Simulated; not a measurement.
## Two runs on VIr

System: VIr (Cmmm, 4 atoms in the cell).
Method of the first run: DFT PBEsol, scalar-relativistic, plane waves, PAW, no spin polarisation.

The structure derives from an entry of the Crystallography Open Database. Text and figures count atoms from 1; the logs count them from 0 in places.

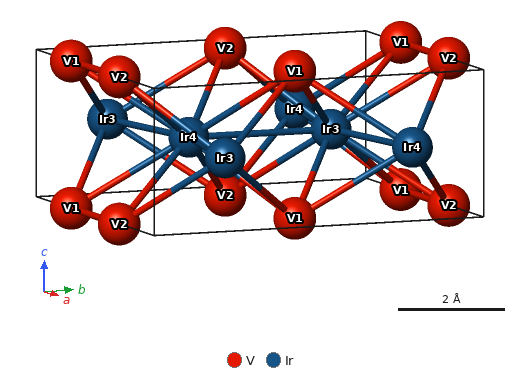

Figure 1. The structure (ball-and-stick view of the cell 2 times as large as that of the calculation, set on its symmetry axes, seen slightly off an axis; atoms are numbered from 1 in the order of the input).

### Input, the first run
```yaml
crystal:
  lattice:
    - [2.9095174909, -3.3765913553, 0.0]
    - [2.9095174909, 3.3765913553, 0.0]
    - [0.0, 0.0, 2.8126824459]
  atoms:
    - { symbol: V, position: [0.2962062564, 0.2962062564, 0.0] }
    - { symbol: V, position: [0.7037937436, 0.7037937436, 0.0] }
    - { symbol: Ir, position: [0.7841904608, 0.2158095392, 0.5] }
    - { symbol: Ir, position: [0.2158095392, 0.7841904608, 0.5] }
basis:
  ecutwfc: 420
kpoints:
  mp_grid: { grid: [10, 10, 14] }
  band_path:
    path:
      - [[0.0, 0.0, 0.0], [-0.5, 0.5, 0.0], [-0.43562008, 0.56437992, 0.0]]
      - [[0.43562008, 0.43562008, 0.0], [0.0, 0.0, 0.0], [0.0, 0.0, 0.5], [0.43562008, 0.43562008, 0.5]]
      - [[-0.43562008, 0.56437992, 0.5], [-0.5, 0.5, 0.5], [-0.5, 0.5, 0.0]]
      - [[0.0, 0.0, 0.0], [0.0, 0.5, 0.0], [0.0, 0.5, 0.5], [0.0, 0.0, 0.5], [-0.5, 0.5, 0.5]]
    npoints: 14
hamiltonian:
  xc: pbesol
scf:
  occupations: { method: gaussian, width: 0.1 }
output:
  forces: true
  stress: true
  eigenvalues: true
  populations: true
  dos: { projected: true, de: 0.02, nscf_kmesh: { grid: [15, 15, 21] } }
  bader: true
```

Hardware: 1 thread of an x86-64 CPU, shared host.

### Output, shortened to warnings, some set-up lines, iterations and results (the first run)
```
Basis set: ecut = 420 eV, 1083 PW (Γ), exchange–correlation on 60×60×40 points (8 copies of the dense FFT grid, shifted against one another)
Symmetry: 8 space group operations
k-points: 248 of 1400
Initial density: superposition of atomic densities (neutral atoms: chi_scale 0, normalization atom), corrected by the library's trained network
[...]
SCF iter   1: F=—  HF=-29370.721165 eV  |F-HF|=—  |Δ(HF+E_count)|=         —  Δρ=1.36e-2  dr2=6.97e-2  ethr=1.77e-3  ⟨swp⟩=4.1  Hψ=27402  notcnv=0
SCF iter   2: F=—  HF=-29370.713565 eV  |F-HF|=—  |Δ(HF+E_count)|=   7.60e-3  Δρ=6.27e-3  dr2=1.28e-2  ethr=1.16e-4  ⟨swp⟩=2.0  Hψ=12032  notcnv=0  defer=280
SCF iter   3: F=—  HF=-29370.712086 eV  |F-HF|=—  |Δ(HF+E_count)|=   1.48e-3  Δρ=1.01e-3  dr2=2.80e-4  ethr=2.14e-5  ⟨swp⟩=2.0  Hψ=10660  notcnv=0  defer=280
SCF iter   4: F=—  HF=-29370.712091 eV  |F-HF|=—  |Δ(HF+E_count)|=   5.90e-6  Δρ=1.90e-4  dr2=2.07e-5  ethr=4.66e-7  ⟨swp⟩=2.0  Hψ=11993  notcnv=0  defer=280
SCF iter   5: F=—  HF=-29370.712168 eV  |F-HF|=—  |Δ(HF+E_count)|=   7.70e-5  Δρ=3.85e-5  dr2=1.17e-6  ethr=3.45e-8  ⟨swp⟩=2.0  Hψ=12021  notcnv=0  defer=280
SCF iter   6: F=—  HF=-29370.712168 eV  |F-HF|=—  |Δ(HF+E_count)|=   8.08e-8  Δρ=1.26e-5  dr2=1.04e-7  ethr=1.67e-10  ⟨swp⟩=7.0  Hψ=33847  notcnv=0
SCF iter   7: F=-29370.712168 eV  HF=-29370.712168 eV  |F-HF|=2.40e-9  |Δ(HF+E_count)|=   2.81e-8  Δρ=3.76e-6  dr2=4.53e-9  ethr=1.67e-10  ⟨swp⟩=3.9  Hψ=25551  notcnv=0
SCF 1 converged in 7 iterations: F = -29370.712168 eV  dr2 = 4.53e-9
NSCF: frozen V_eff on 158 k-points
NSCF: frozen V_eff on 704 k-points
SCF converged after 7 iterations
Free energy (F): -29370.712168 eV
Harris-Foulkes:  -29370.712168 eV  (|F-HF|=2.40e-9)
Internal energy: -29370.698638 eV  (E = F + TS)
E sigma→0 (E₀):  -29370.705403 eV
Entropy (-TS):   -0.013530 eV (-3.383 meV/atom)
Fermi energy:    21.132824 eV
--- Per-component energies (eV) ---
  E_band       = -495.019555
  E_kinetic    = 1915.996130
  E_local      = -3993.068449  (includes V_loc(G=0)·N_el)
  E_nonlocal   = 61.444097
  E_hartree    = 1655.733696
  E_xc         = -792.315165
  E_vxc        = -929.591689  (∫ρ·V_xc dr)
  E_paw        = -20348.643274  (= ΣΔE_a)
  E_vpaw       = -861.266305  (= ΣTr[D̂ρ^β])
  E_aug_tail   = 0.000602  (compensation charges beyond the density's cutoff)
  E_ewald      = -7870.676204
  E_core_change = 0.829928  (= ΣΔE_core)
  E_smearing   = -0.013530  (= −TS)
  E_closure    = -0.000000  (closes the sum)
  Σ components = -29370.712168   (vs F -29370.712168, Δ=0.00e0)
--- Forces (eV/Å), atoms counted from 1 ---
  atom   1  V      0.00526777     0.00000000     0.00000000
  atom   2  V     -0.00526777     0.00000000     0.00000000
  atom   3  Ir     0.00000000     0.00078862     0.00000000
  atom   4  Ir     0.00000000    -0.00078862     0.00000000
  max |Σ_I F_I| component: 1.08e-19 eV/Å
--- Stress (GPa, compression-positive) ---
       -8.997457       0.000000       0.000000
        0.000000      -9.275271       0.000000
        0.000000       0.000000      -9.292620
  P = ⅓ Tr σ = -9.1884 GPa (-91.884 kbar)
--- Löwdin populations: 4 sites ---
  site symbol       q [e]
     0      V     12.7803
     1      V     12.7803
     2     Ir     16.8755
     3     Ir     16.8755
  spilling = 0.011473 (of n_electrons = 60.000000)
--- Bader charges: 4 sites ---
  site symbol  charge [e]  shift [e]
     0      V      1.0808     0.0015
     1      V      1.0808     0.0015
     2     Ir     -1.0808     0.0015
     3     Ir     -1.0808     0.0015
  estimated error of the sums over rays = 5.0e-4 e
```

For the second run the input was changed thus:
```diff
-  xc: pbesol
+  xc: pbe
```

What does this change do to the results?

The total energies belong to different methods, so their difference says nothing on which is more stable or more accurate. The pressure goes from −9.19 to 0.00 GPa. The functional changes from PBEsol to PBE. Along LDA, PBEsol, PBE and RPBE the binding weakens and the preferred volume grows, so the same cell is under more pressure with the later ones. The SCF takes 6 iterations against 7.

### Output, shortened to warnings, some set-up lines, iterations and results (the second run)
```
Basis set: ecut = 420 eV, 1083 PW (Γ), exchange–correlation on 60×60×40 points (8 copies of the dense FFT grid, shifted against one another)
Symmetry: 8 space group operations
k-points: 248 of 1400
Initial density: superposition of atomic densities (neutral atoms: chi_scale 0, normalization atom), corrected by the library's trained network
[...]
SCF iter   1: F=—  HF=-29697.561217 eV  |F-HF|=—  |Δ(HF+E_count)|=         —  Δρ=1.01e-2  dr2=1.89e-2  ethr=1.77e-3  ⟨swp⟩=3.9  Hψ=27246  notcnv=0
SCF iter   2: F=—  HF=-29697.562517 eV  |F-HF|=—  |Δ(HF+E_count)|=   1.30e-3  Δρ=5.50e-3  dr2=5.28e-3  ethr=3.15e-5  ⟨swp⟩=2.0  Hψ=12692  notcnv=0
SCF iter   3: F=—  HF=-29697.562938 eV  |F-HF|=—  |Δ(HF+E_count)|=   4.22e-4  Δρ=5.95e-4  dr2=1.09e-4  ethr=8.80e-6  ⟨swp⟩=2.0  Hψ=10586  notcnv=0
SCF iter   4: F=—  HF=-29697.562951 eV  |F-HF|=—  |Δ(HF+E_count)|=   1.21e-5  Δρ=1.40e-4  dr2=1.01e-5  ethr=1.81e-7  ⟨swp⟩=2.1  Hψ=11653  notcnv=0
SCF iter   5: F=—  HF=-29697.563078 eV  |F-HF|=—  |Δ(HF+E_count)|=   1.28e-4  Δρ=3.71e-5  dr2=8.92e-7  ethr=1.68e-8  ⟨swp⟩=2.0  Hψ=11832  notcnv=0
SCF iter   6: F=-29697.563078 eV  HF=-29697.563078 eV  |F-HF|=3.26e-8  |Δ(HF+E_count)|=   2.14e-7  Δρ=9.66e-6  dr2=6.08e-8  ethr=1.67e-10  ⟨swp⟩=6.7  Hψ=33778  notcnv=0
SCF 1 converged in 6 iterations: F = -29697.563078 eV  dr2 = 6.08e-8
NSCF: frozen V_eff on 158 k-points
NSCF: frozen V_eff on 704 k-points
SCF converged after 6 iterations
Free energy (F): -29697.563078 eV
Harris-Foulkes:  -29697.563078 eV  (|F-HF|=3.26e-8)
Internal energy: -29697.549915 eV  (E = F + TS)
E sigma→0 (E₀):  -29697.556496 eV
Entropy (-TS):   -0.013163 eV (-3.291 meV/atom)
Fermi energy:    21.292476 eV
--- Per-component energies (eV) ---
  E_band       = -487.633903
  E_kinetic    = 1917.276314
  E_local      = -3987.239856  (includes V_loc(G=0)·N_el)
  E_nonlocal   = 51.993704
  E_hartree    = 1659.999911
  E_xc         = -797.908026
  E_vxc        = -932.378746  (∫ρ·V_xc dr)
  E_paw        = -20670.996375  (= ΣΔE_a)
  E_vpaw       = -857.290245  (= ΣTr[D̂ρ^β])
  E_aug_tail   = 0.000619  (compensation charges beyond the density's cutoff)
  E_ewald      = -7870.676204
  E_smearing   = -0.013163  (= −TS)
  E_closure    = 0.000000  (closes the sum)
  Σ components = -29697.563078   (vs F -29697.563078, Δ=0.00e0)
--- Forces (eV/Å), atoms counted from 1 ---
  atom   1  V      0.00183968     0.00000000     0.00000000
  atom   2  V     -0.00183968     0.00000000     0.00000000
  atom   3  Ir     0.00000000     0.00105139     0.00000000
  atom   4  Ir     0.00000000    -0.00105139     0.00000000
  max |Σ_I F_I| component: 4.34e-19 eV/Å
--- Stress (GPa, compression-positive) ---
       -0.007297       0.000000       0.000000
        0.000000       0.003128       0.000000
        0.000000       0.000000       0.017989
  P = ⅓ Tr σ = 0.0046 GPa (0.046 kbar)
--- Löwdin populations: 4 sites ---
  site symbol       q [e]
     0      V     12.7797
     1      V     12.7797
     2     Ir     16.8800
     3     Ir     16.8800
  spilling = 0.011341 (of n_electrons = 60.000000)
--- Bader charges: 4 sites ---
  site symbol  charge [e]  shift [e]
     0      V      1.1013     0.0014
     1      V      1.1013     0.0014
     2     Ir     -1.1013     0.0014
     3     Ir     -1.1013     0.0014
  estimated error of the sums over rays = 5.4e-4 e
```

### The two runs side by side

| quantity | the first run | the second run |
| --- | --- | --- |
| outcome | converged | converged |
| free energy per atom (eV) | −7342.6780 | −7424.3908 |
| energy per atom, smearing taken to zero (eV) | −7342.6764 | −7424.3891 |
| gap on the mesh (eV) | 0.00 | 0.00 |
| pressure (GPa) | −9.19 | 0.00 |
| largest force (eV/Å) | 0.005 | 0.002 |
| SCF iterations | 7 | 6 |
| irreducible k-points | 248 | 248 |
| plane waves at Γ | 1083 | 1083 |
| wall time (shared host) | 1.8 min | 1.8 min |

For both runs: The run has no spin polarisation, so a magnetic state may lie lower. Spin–orbit coupling is left out, which matters for Ir. For the first run: The cell is under a tension of 9.2 GPa at this level, so it is not at its volume of zero pressure.
